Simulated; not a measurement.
## Single-point calculation of ZnO

The run: single-point calculation of ZnO (Fm-3m, 2 atoms in the cell). Method and program: DFT PBE, scalar-relativistic, plane waves, PAW, no spin polarisation.

The structure was made by swapping elements on the sites of another compound; it need not be a known phase. It belongs to a series of runs on one base structure; here: band edges sought over the zone. Figures and captions count atoms from 1; the log counts them from 0 in places.

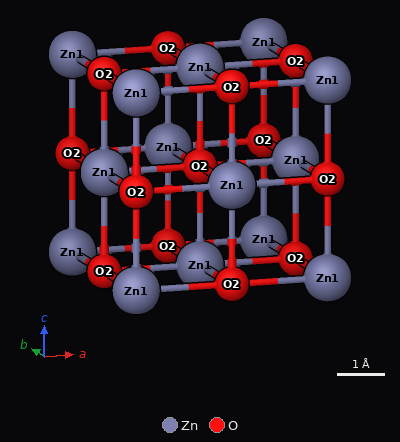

**Figure 1.** The input geometry (ball-and-stick view of the cell 4 times as large as that of the calculation, set on its symmetry axes, seen slightly off an axis; atoms are numbered from 1 in the order of the input).

Summary:

```tsv
quantity	value
outcome	converged
space group (tolerance 0.01 Å)	Fm-3m (225)
electrons treated	18
free energy	−3886.5413 eV
Fermi energy	9.824 eV
gap on the k-point mesh	0.75 eV
gap on the band path	0.75 eV
pressure	0.09 GPa
largest force (length of the vector)	under 0.001 eV/Å
hardware	1 thread of Intel Xeon @ 2.50GHz (Skylake/Cascade Lake), 12 GiB of memory available, shared host
wall time	3.5 s
peak memory	0.36 GiB
```

Input:
```yaml
crystal:
  lattice:
    - [0.0, 2.1646095089, 2.1646095089]
    - [2.1646095089, 0.0, 2.1646095089]
    - [2.1646095089, 2.1646095089, 0.0]
  atoms:
    - { symbol: Zn, position: [0.0, 0.0, 0.0] }
    - { symbol: O, position: [0.5, 0.5, 0.5] }
basis:
  ecutwfc: 420
kpoints:
  mp_grid: { grid: [12, 12, 12] }
  band_path: { path: [VBM, CBM], npoints: 2 }
hamiltonian:
  xc: pbe
scf:
  occupations: { method: gaussian, width: 0.02 }
output:
  forces: true
  stress: true
  eigenvalues: true
checkpoint:
  read: start.run
  write: ck
  compress: false
  write_wavefunctions: false
  write_every: 100000
```

Command:
```bash
dft run input.yaml --threads 1 --pin off --max-ram 2560MiB --backend cpu --events-out ev --progress --plain --runs-dir out
```

Output:
```
Engine: dft, x86_64-unknown-linux-gnu
Pseudopotentials: kind: paw
Pseudopotential: Zn, paw, valence charge 12, recommended cutoff 420 eV (normal), Zn.paw
Pseudopotential: O, paw, valence charge 6, recommended cutoff 420 eV (normal), O.paw
Functional definition: PBE
  parameter kappa = 0.804
  parameter beta = 0.06672455060314922
  exchange = pbe_x(kappa = kappa, mu = beta*pi^2/3)
  correlation = pbe_c(beta = beta)
Crystal: 2 atoms, lattice volume = 20.285 Å³
Basis set: ecut = 420 eV, 411 PW (Γ), exchange–correlation on 48×48×48 points (8 copies of the dense FFT grid, shifted against one another)
Bands: 13, of which v1, the nominal top of the filled ones, is band 9 counted from 1 (8 counted from 0)
Symmetry: 48 space group operations
Space group: Fm-3m (ITA 225), of the structure as read, at distance tolerance 2.7e-5 Å
k-points: 72 of 1728
Non-local potential: Zn, projectors of the file, l = 0: 2, l = 1: 2, l = 2: 3, l = 3: 1
Non-local potential: O, projectors of the file, l = 0: 2, l = 1: 2, l = 2: 1
PAW form: soft (Blöchl's): semilocal exchange-correlation on the pseudo side does not see the compensation charge
PAW one-centre angular grid: Zn, 590 points (default); XC on 64 Gauss nodes
PAW one-centre angular grid: O, 110 points (default); XC on 64 Gauss nodes
Initial density: read from a saved state, or passed on in memory by an earlier SCF of this step, an earlier step, the calling program or the single point that the run made first
Initial wavefunctions: pseudopotential atomic-orbital guess
Functional: x = pbe(κ = 0.804, μ = 0.2195149727645171), c = pbe(β = 0.06672455060314922)
iter 1 solved again at ethr=3.57e-8 eV; its pass at ethr=3.10e-3 eV (dr2=6.43e-6 eV) is discarded
SCF iter   1: F=—  HF=-3886.541278 eV  |F-HF|=—  |Δ(HF+E_count)|=         —  Δρ=1.80e-7  dr2=4.46e-12  ethr=3.57e-8  ⟨swp⟩=3.1  Hψ=7796  notcnv=0
eigensolver tolerance schedule: the retry pair's looser diagonalisation over-reported the residual by 1442730.75 of it (diagonalisation noise at an unbounded share of the residual, at the tolerance the schedule requests for it); recorded, not acted on — ethr = c·dr2/N_el stays at c = 1.0e-1
preconditioner: auto → none  [insulator: Δε(μ)=0.753 eV  Ē_g=15.674 eV  σ=0.020 eV  W_gap=1.00  n_scr=8 (ndim 8)  ℏωp=35.0 eV  f_vac=0.000  D(μ)=0.00/eV (n_scr^D=0)  ε∞_Penn≈6.0]
iter 2 did not close the SCF: its close was put off for the readings that it lacked (scf_convergence_deferred on its scf_iter line)
SCF iter   2: F=-3886.541278 eV  HF=-3886.541278 eV  |F-HF|=4.55e-12  |Δ(HF+E_count)|=   1.30e-9  Δρ=1.72e-7  dr2=3.87e-12  ethr=1.00e-12  ⟨swp⟩=2.6  Hψ=1731  notcnv=0
iter 3 did not close the SCF: its close was put off for the readings that it lacked (scf_convergence_deferred on its scf_iter line)
SCF iter   3: F=-3886.541278 eV  HF=-3886.541278 eV  |F-HF|=0.00e0  |Δ(HF+E_count)|=  1.82e-12  Δρ=7.08e-8  dr2=7.00e-13  ethr=1.00e-12  ⟨swp⟩=1.0  Hψ=936  notcnv=0
iter 4 did not close the SCF: its close was put off for the readings that it lacked (scf_convergence_deferred on its scf_iter line)
SCF iter   4: F=-3886.541278 eV  HF=-3886.541278 eV  |F-HF|=4.55e-13  |Δ(HF+E_count)|=  4.55e-13  Δρ=5.48e-8  dr2=4.20e-13  ethr=1.00e-12  ⟨swp⟩=1.0  Hψ=936  notcnv=0
iter 5 did not close the SCF: its close was put off for the readings that it lacked (scf_convergence_deferred on its scf_iter line)
SCF iter   5: F=-3886.541278 eV  HF=-3886.541278 eV  |F-HF|=4.55e-13  |Δ(HF+E_count)|=  4.55e-13  Δρ=3.21e-8  dr2=1.43e-13  ethr=1.00e-12  ⟨swp⟩=1.0  Hψ=936  notcnv=0
SCF iter   6: F=-3886.541278 eV  HF=-3886.541278 eV  |F-HF|=4.55e-13  |Δ(HF+E_count)|=  9.09e-13  Δρ=2.64e-8  dr2=9.67e-14  ethr=1.00e-12  ⟨swp⟩=1.0  Hψ=2160  notcnv=0
SCF 1 converged in 6 iterations: F = -3886.541278 eV  dr2 = 9.67e-14
  greatest PAW one-centre occupation: 0.992 electrons in one spin orbital (limit 2), on the Zn atom at site 0 (counted from 0), in its partial waves of l = 2
NSCF: frozen V_eff on 16 k-points
NSCF: frozen V_eff on 16 k-points
NSCF: frozen V_eff on 16 k-points
NSCF: frozen V_eff on 12 k-points
NSCF: frozen V_eff on 5 k-points
NSCF: frozen V_eff on 5 k-points
NSCF: frozen V_eff on 5 k-points
NSCF: frozen V_eff on 5 k-points
NSCF: frozen V_eff on 2 k-points
NSCF: frozen V_eff on 2 k-points
NSCF: frozen V_eff on 3 k-points
SCF converged after 6 iterations
Free energy (F): -3886.541278 eV
Harris-Foulkes:  -3886.541278 eV  (|F-HF|=4.55e-13)
Internal energy: -3886.541278 eV  (E = F + TS)
E sigma→0 (E₀):  -3886.541278 eV
Fermi energy:    9.824366 eV
--- Per-component energies (eV) ---
  E_band       = 72.061842
  E_kinetic    = 305.624390
  E_local      = -1737.503016  (includes V_loc(G=0)·N_el)
  E_nonlocal   = 669.551863
  E_hartree    = 711.398555
  E_xc         = -209.706002
  E_vxc        = -144.670345  (∫ρ·V_xc dr)
  E_paw        = -1992.440783  (= ΣΔE_a)
  E_vpaw       = -443.740203  (= ΣTr[D̂ρ^β])
  E_aug_tail   = 0.002053  (compensation charges beyond the density's cutoff)
  E_ewald      = -1633.468339
  E_smearing   = -0.000000  (= −TS)
  E_closure    = -0.000000  (closes the sum)
  Σ components = -3886.541278   (vs F -3886.541278, Δ=0.00e0)
--- Forces (eV/Å), atoms counted from 1 ---
  atom   1  Zn     0.00000000    -0.00000000     0.00000000
  atom   2  O      0.00000000    -0.00000000    -0.00000000
  max |Σ_I F_I| component: 4.00e-29 eV/Å
--- Stress (GPa, compression-positive) ---
        0.088963      -0.000000      -0.000000
       -0.000000       0.088963      -0.000000
        0.000000      -0.000000       0.088963
  P = ⅓ Tr σ = 0.0890 GPa (0.890 kbar)
--- Band table (eV; the first three rows and the last of 72) ---
  k-point 0: bands = ["-8.8154", "4.6135", "4.6135", "4.6135", "4.8110", "4.8110", "8.2034", "8.2034", "8.2034", "10.2005", "27.1663", "27.1663", "27.1663"]
  k-point 1: bands = ["-8.7434", "4.5685", "4.6128", "4.6128", "4.7472", "4.7472", "7.5462", "8.3043", "8.3043", "10.9243", "24.8488", "26.6036", "26.6036"]
  k-point 2: bands = ["-8.5393", "4.3652", "4.4636", "4.4636", "4.7415", "4.7415", "6.5925", "8.5589", "8.5589", "12.1346", "22.5628", "25.3583", "25.3583"]
  k-point 71: bands = ["-7.3504", "3.9485", "4.0379", "4.0379", "5.1065", "5.2854", "6.1351", "6.1351", "7.3778", "16.0922", "19.7855", "19.7855", "21.2840"]
```

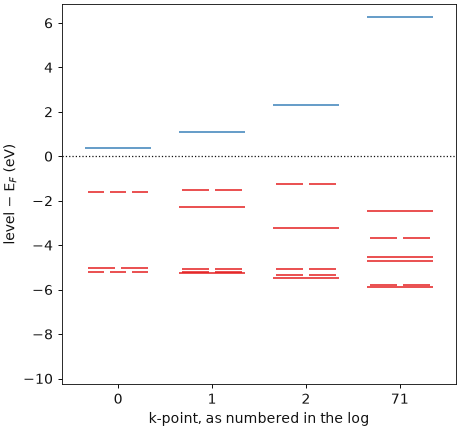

**Figure 2.** Kohn–Sham levels near the Fermi level (dotted) at the few k-points that the log prints; levels within 0.02 eV of each other stand side by side. Among these points the highest filled and lowest empty levels are 1.64 eV apart; the gap on the full mesh, 0.75 eV, has an edge at a point that isn't printed.
